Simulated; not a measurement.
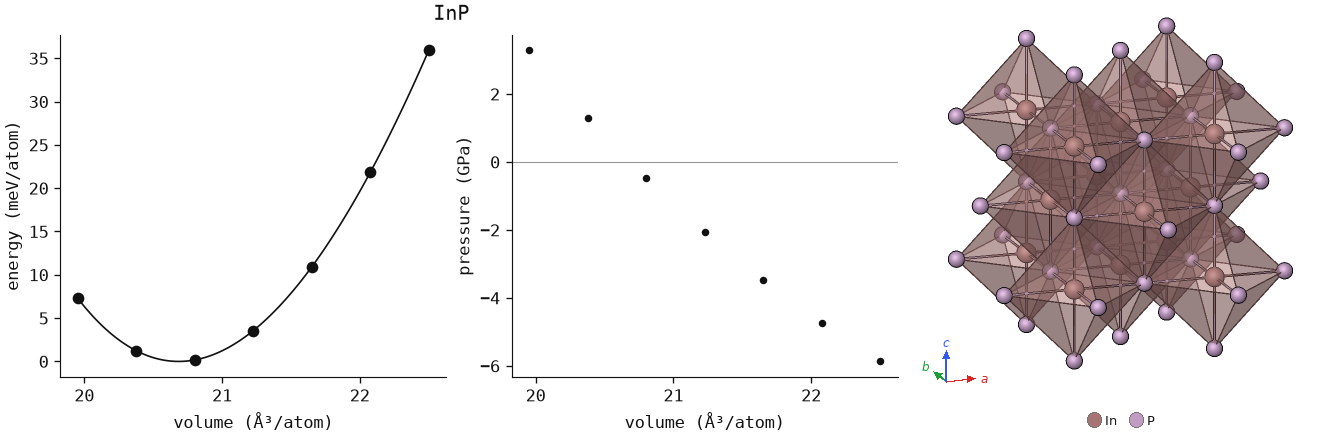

Calculation: plane-wave DFT, no spin polarisation; energies at scaled volumes of the given cell, shape and fractions fixed, counted from the fit's minimum, third-order Birch-Murnaghan fit. Level: HSE06.

| setting | value |
| --- | --- |
| k mesh | 6×6×6 |
| occupations | Fermi–Dirac |
| smearing width | 0.05 eV |
| potentials | built-in PAW |
| wave cutoff | 420 eV |
| density cutoff | 1680 eV |

Cell as given: a = 3.916 Å, b = 3.916 Å, c = 3.916 Å, α = 60.00°, β = 60.00°, γ = 60.00°; 2 atoms.

Caption: Energy and pressure against volume for InP, space group Fm-3m (No. 225). The conventional cell is drawn beside the plot.

A third-order Birch–Murnaghan fit gives V0 = 20.68 Å³/atom, B0 = 84.3 GPa and B′ = 4.5. The energy is 7.27 meV/atom at volume 19.95 Å³/atom and 35.92 meV/atom at 22.50 Å³/atom; the lowest computed point is at volume 20.80 Å³/atom (0.18 meV/atom), in a single well. The pressure falls from 3.29 GPa at volume 19.95 Å³/atom to −5.87 GPa at 22.50 Å³/atom, and changes sign near 20.69 Å³/atom.

Run time: the HSE06 equation of state behind this (2 atoms in its input) took 2.3 min (wall time) on 2 threads of AMD EPYC 7R13 (Zen 3). The host was shared, so the time is rough. The program was a development build.
